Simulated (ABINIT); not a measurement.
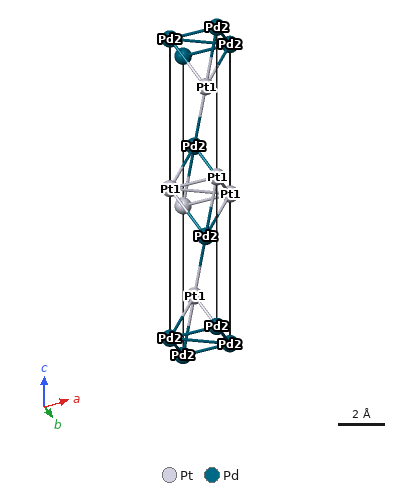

**Figure 1.** The starting structure (ball-and-stick view of the cell 3 times as large as that of the calculation, set on its symmetry axes, seen at an oblique angle; atoms are numbered from 1 in the order of the input). An atom can appear more than once, as a periodic image.

**Run report: PdPt, geometry relaxation (part 1 of 3)**

System: PdPt (R-3m, 2 atoms in the cell).
Method: Kohn-Sham DFT of a periodic cell, PBEsol, JTH PAW PBE v2.0, no spin polarisation (ABINIT 10.8.3).

The structure derives from a Materials Project entry.

### Output
```
.Version 10.8.3 of ABINIT
 Symmetries : space group R-3 m (#166); Bravais hR (rhombohedral)
================================================================================
 Values of the parameters that define the memory need of the present run
     intxc =       0    ionmov =       2      iscf =      17    lmnmax =      18
     lnmax =       6     mgfft =      45  mpssoang =       3    mqgrid =    3001
     natom =       2  nloc_mem =       2    nspden =       1   nspinor =       1
    nsppol =       1      nsym =      12    n1xccc =       1    ntypat =       2
    occopt =       3   xclevel =       2
       mpw =        1284          nfft =       91125          nkpt =          85
 PAW method is used; the additional fine FFT grid is defined by:
   mgfftf=        60    nfftf =    216000
================================================================================
================================================================================

--------------------------------------------------------------------------------
------------- Echo of variables that govern the present computation ------------
--------------------------------------------------------------------------------
 -outvars: echo values of preprocessed input variables --------
            acell      9.1312454501E+00  9.1312454501E+00  9.1312454501E+00 Bohr
              amu      1.95080000E+02  1.06420000E+02
          chkprim           0
      chksymtnons           0
          dilatmx      1.08000000E+00
             ecut      2.20000000E+01 Hartree
           ecutsm      5.00000000E-01 Hartree
           enunit           1
           ionmov           2
                       outvar_i_n : Printing only first  50 k-points.
              ixc     -116133
                       outvar_i_n : Printing only first  50 k-points.
         kptrlatt        9    0    0      0    9    0      0    0    9
          kptrlen      4.70564923E+01
            natom           2
            nband          18
            ngfft          45      45      45
          ngfftdg          60      60      60
             nkpt          85
            nstep         100
             nsym          12
            ntime          60
           ntypat           2
                       prtocc : prtvol=0, do not print more k-points.
           occopt           3
          optcell           2
        pawecutdg      4.40000000E+01 Hartree
          pawovlp     -1.0000000000E+00
         pawxcdev           0
           prtden           0
        prtebands           0
           prteig           0
            prtwf           0
            rprim      2.8629715290E-01  1.6529373830E-01  9.4377535480E-01
                      -2.8629715290E-01  1.6529373830E-01  9.4377535480E-01
                       0.0000000000E+00 -3.3058747660E-01  9.4377535480E-01
          spgroup         166
           tolmxf      5.00000000E-04
           tolsym      1.00000000E-06
           tolvrs      1.00000000E-09
           tsmear      1.83747000E-03 Hartree
            typat      1  2
           useylm           1
                       outvars : Printing only first  50 k-points.
           xangst      0.0000000000E+00  0.0000000000E+00  6.8405503022E+00
                       0.0000000000E+00  0.0000000000E+00  0.0000000000E+00
            xcart      0.0000000000E+00  0.0000000000E+00  1.2926766622E+01
                       0.0000000000E+00  0.0000000000E+00  0.0000000000E+00
             xred      5.0000000000E-01  5.0000000000E-01  5.0000000000E-01
                       0.0000000000E+00  0.0000000000E+00  0.0000000000E+00
            znucl       78.00000   46.00000

================================================================================

 chkinp: Checking input parameters for consistency.

================================================================================
== DATASET  1 ==================================================================

--- !DatasetInfo
iteration_state: {dtset: 1, }
dimensions: {natom: 2, nkpt: 85, mband: 18, nsppol: 1, nspinor: 1, nspden: 1, mpw: 1284, }
cutoff_energies: {ecut:  22.0, pawecutdg:  44.0, }
electrons: {nelect:   2.80000000E+01, charge:   0.00000000E+00, occopt:   3.00000000E+00, tsmear:   1.83747000E-03, }
meta: {optdriver: 0, ionmov: 2, optcell: 2, iscf: 17, paral_kgb: 0, }
...

 Real(R)+Recip(G) space primitive vectors, cartesian coordinates (Bohr,Bohr^-1):
 R(1)=  2.6142496  1.5093377  8.6178444  G(1)=  0.1912595  0.1104237  0.0386794
 R(2)= -2.6142496  1.5093377  8.6178444  G(2)= -0.1912595  0.1104237  0.0386794
 R(3)=  0.0000000 -3.0186754  8.6178444  G(3)=  0.0000000 -0.2208474  0.0386794
 Unit cell volume ucvol=  2.0402499E+02 bohr^3
 Angles (23,13,12)=  3.32728025E+01  3.32728025E+01  3.32728025E+01 degrees

 Coarse grid specifications (used for wave-functions):

 getcut: wavevector=  0.0000  0.0000  0.0000  ngfft=  45  45  45
         ecut(hartree)=     25.661   => boxcut(ratio)=   2.11465

 Fine grid specifications (used for densities):

 getcut: wavevector=  0.0000  0.0000  0.0000  ngfft=  60  60  60
         ecut(hartree)=     51.322   => boxcut(ratio)=   2.03757

--- Pseudopotential description ------------------------------------------------
- pspini: atom type   1  psp file is ./Pt.GGA_PBE-JTH.xml
 Pseudopotential format is: paw10
 basis_size (lnmax)=  6 (lmn_size= 18), orbitals=   0   0   1   1   2   2
 Spheres core radius: rc_sph= 2.51621648
 Shapefunction is SIN type: shapef(r)=[sin(pi*r/rshp)/(pi*r/rshp)]**2
 Radius for shape functions =  2.25451594
 Compensation charge density is not taken into account in XC energy/potential

- pspini: atom type   2  psp file is ./Pd.GGA_PBE-JTH.xml
 Pseudopotential format is: paw10
 basis_size (lnmax)=  6 (lmn_size= 18), orbitals=   0   0   1   1   2   2
 Spheres core radius: rc_sph= 2.51164926
 Shapefunction is SIN type: shapef(r)=[sin(pi*r/rshp)/(pi*r/rshp)]**2
 Radius for shape functions =  2.51164926
 Compensation charge density is not taken into account in XC energy/potential

   2.16801070E+03                                ecore*ucvol(ha*bohr**3)
--------------------------------------------------------------------------------

================================================================================

=== [ionmov= 2] Broyden-Fletcher-Goldfarb-Shanno method (forces)
================================================================================

--- Iteration: ( 1/60) Internal Cycle: (1/1)
--------------------------------------------------------------------------------

---SELF-CONSISTENT-FIELD CONVERGENCE--------------------------------------------

--- !BeginCycle
iteration_state: {dtset: 1, itime: 1, icycle: 1, }
solver: {iscf: 17, nstep: 100, nline: 4, wfoptalg: 10, }
tolerances: {tolvrs: 1.00E-09, }
...

     iter   Etot(hartree)      deltaE(h)  residm     nres2
 ETOT  1  -149.08887101629    -1.491E+02 6.597E+01 2.751E+02
 ETOT  2  -155.92680616939    -6.838E+00 7.300E-02 1.543E+02
 ETOT  3  -155.87859214951     4.821E-02 5.451E-02 3.498E+01
 ETOT  4  -155.87411279444     4.479E-03 2.296E-02 2.803E+01
 ETOT  5  -155.88136735814    -7.255E-03 1.589E-02 2.676E+01
 ETOT  6  -155.88197753547    -6.102E-04 3.712E-03 2.501E+01
 ETOT  7  -155.86955694070     1.242E-02 5.484E-03 1.956E+00
 ETOT  8  -155.87341299629    -3.856E-03 5.781E-03 1.452E+01
 ETOT  9  -155.87081185777     2.601E-03 1.348E-03 6.523E+00
 ETOT 10  -155.86959808367     1.214E-03 9.370E-04 2.192E+00
 ETOT 11  -155.86919623394     4.018E-04 4.654E-04 6.426E-01
 ETOT 12  -155.86923600531    -3.977E-05 8.192E-04 8.159E-01
 ETOT 13  -155.86909375336     1.423E-04 1.190E-03 3.248E-01
 ETOT 14  -155.86908720243     6.551E-06 4.148E-03 1.904E-01
 ETOT 15  -155.86901891926     6.828E-05 1.072E-03 6.270E-02
 ETOT 16  -155.86900493922     1.398E-05 1.753E-03 3.766E-02
 ETOT 17  -155.86899603765     8.902E-06 6.957E-04 1.060E-02
 ETOT 18  -155.86899673014    -6.925E-07 9.825E-04 4.374E-03
 ETOT 19  -155.86899487707     1.853E-06 3.395E-04 1.119E-03
 ETOT 20  -155.86899488320    -6.131E-09 4.456E-04 1.179E-04
 ETOT 21  -155.86899493277    -4.957E-08 1.455E-04 5.076E-05
 ETOT 22  -155.86899491160     2.117E-08 1.846E-04 9.806E-06
 ETOT 23  -155.86899491033     1.270E-09 8.891E-05 2.258E-07
 ETOT 24  -155.86899491195    -1.615E-09 9.499E-05 3.933E-07
 ETOT 25  -155.86899491189     5.736E-11 1.009E-04 1.047E-08
 ETOT 26  -155.86899491196    -7.196E-11 8.453E-05 2.986E-08
 ETOT 27  -155.86899491196     5.514E-12 1.136E-04 3.373E-09
 ETOT 28  -155.86899491196     2.274E-13 7.416E-05 3.873E-11

 At SCF step   28       nres2   =  3.87E-11 < tolvrs=  1.00E-09 =>converged.

 Cartesian components of stress tensor (hartree/bohr^3)
  sigma(1 1)=  1.74156570E-04  sigma(3 2)=  0.00000000E+00
  sigma(2 2)=  1.74156566E-04  sigma(3 1)=  0.00000000E+00
  sigma(3 3)=  2.05937042E-04  sigma(2 1)=  0.00000000E+00

--- !ResultsGS
iteration_state: {dtset: 1, itime: 1, icycle: 1, }
comment   : Summary of ground state results
lattice_vectors:
- [  2.6142496,   1.5093377,   8.6178444, ]
- [ -2.6142496,   1.5093377,   8.6178444, ]
- [  0.0000000,  -3.0186754,   8.6178444, ]
lattice_lengths: [   9.13125,    9.13125,    9.13125, ]
lattice_angles: [ 33.273,  33.273,  33.273, ] # degrees, (23, 13, 12)
lattice_volume:   2.0402499E+02
convergence: {deltae:  2.274E-13, res2:  3.873E-11, residm:  7.416E-05, diffor: null, }
etotal    :  -1.55868995E+02
entropy   :   0.00000000E+00
fermie    :   3.70303266E-01
cartesian_stress_tensor: # hartree/bohr^3
- [  1.74156570E-04,   0.00000000E+00,   0.00000000E+00, ]
- [  0.00000000E+00,   1.74156566E-04,   0.00000000E+00, ]
- [  0.00000000E+00,   0.00000000E+00,   2.05937042E-04, ]
pressure_GPa:  -5.4355E+00
xred      :
- [  5.0000E-01,   5.0000E-01,   5.0000E-01, Pt]
- [  0.0000E+00,   0.0000E+00,   0.0000E+00, Pd]
cartesian_forces: # hartree/bohr
- [ -0.00000000E+00,  -0.00000000E+00,  -0.00000000E+00, ]
- [ -0.00000000E+00,  -0.00000000E+00,  -0.00000000E+00, ]
force_length_stats: {min:   0.00000000E+00, max:   0.00000000E+00, mean:   0.00000000E+00, }
...

 Integrated electronic density in atomic spheres:
 ------------------------------------------------
 Atom  Sphere_radius  Integrated_density
    1        2.51622          8.56595305
    2        2.51165         16.93073552

---OUTPUT-----------------------------------------------------------------------

 Cartesian coordinates (xcart) [bohr]
  0.00000000000000E+00  0.00000000000000E+00  1.29267666217139E+01
  0.00000000000000E+00  0.00000000000000E+00  0.00000000000000E+00
 Reduced coordinates (xred)
  5.00000000000000E-01  5.00000000000000E-01  5.00000000000000E-01
  0.00000000000000E+00  0.00000000000000E+00  0.00000000000000E+00
 Cartesian forces (fcart) [Ha/bohr]; max,rms= 0.00000E+00 0.00000E+00 (free atoms)
 -0.00000000000000E+00 -0.00000000000000E+00 -0.00000000000000E+00
 -0.00000000000000E+00 -0.00000000000000E+00 -0.00000000000000E+00
 Gradient of E wrt nuclear positions in reduced coordinates (gred)
  0.00000000000000E+00 -0.00000000000000E+00 -0.00000000000000E+00
  0.00000000000000E+00 -0.00000000000000E+00 -0.00000000000000E+00
 Scale of Primitive Cell (acell) [bohr]
  9.13124545014439E+00  9.13124545014439E+00  9.13124545014439E+00
 Real space primitive translations (rprimd) [bohr]
  2.61424957480742E+00  1.50933769578923E+00  8.61784441447591E+00
 -2.61424957480742E+00  1.50933769578923E+00  8.61784441447591E+00
  0.00000000000000E+00 -3.01867539157846E+00  8.61784441447591E+00
 Unitary Cell Volume (ucvol) [Bohr^3]=  2.04024989543840E+02
 Angles (23,13,12)= [degrees]
  3.32728025125222E+01  3.32728025125222E+01  3.32728025117935E+01
 Lengths [Bohr]
  9.13124545017955E+00  9.13124545017955E+00  9.13124545020201E+00
 Stress tensor in cartesian coordinates (strten) [Ha/bohr^3]
  1.74156569629942E-04  0.00000000000000E+00  0.00000000000000E+00
  0.00000000000000E+00  1.74156566492709E-04  0.00000000000000E+00
  0.00000000000000E+00  0.00000000000000E+00  2.05937041820391E-04
 Total energy (etotal) [Ha]= -1.55868994911958E+02

--- Iteration: ( 2/60) Internal Cycle: (1/1)
--------------------------------------------------------------------------------

---SELF-CONSISTENT-FIELD CONVERGENCE--------------------------------------------

--- !BeginCycle
iteration_state: {dtset: 1, itime: 2, icycle: 1, }
solver: {iscf: 17, nstep: 100, nline: 4, wfoptalg: 10, }
tolerances: {tolvrs: 1.00E-09, }
...
```

Run time: the PBEsol cell relaxation behind this (2 atoms in its input) took 35 min on one thread of Arm Neoverse N1. The command was `abinit run.abi > log 2>&1`. The host was shared with other jobs.
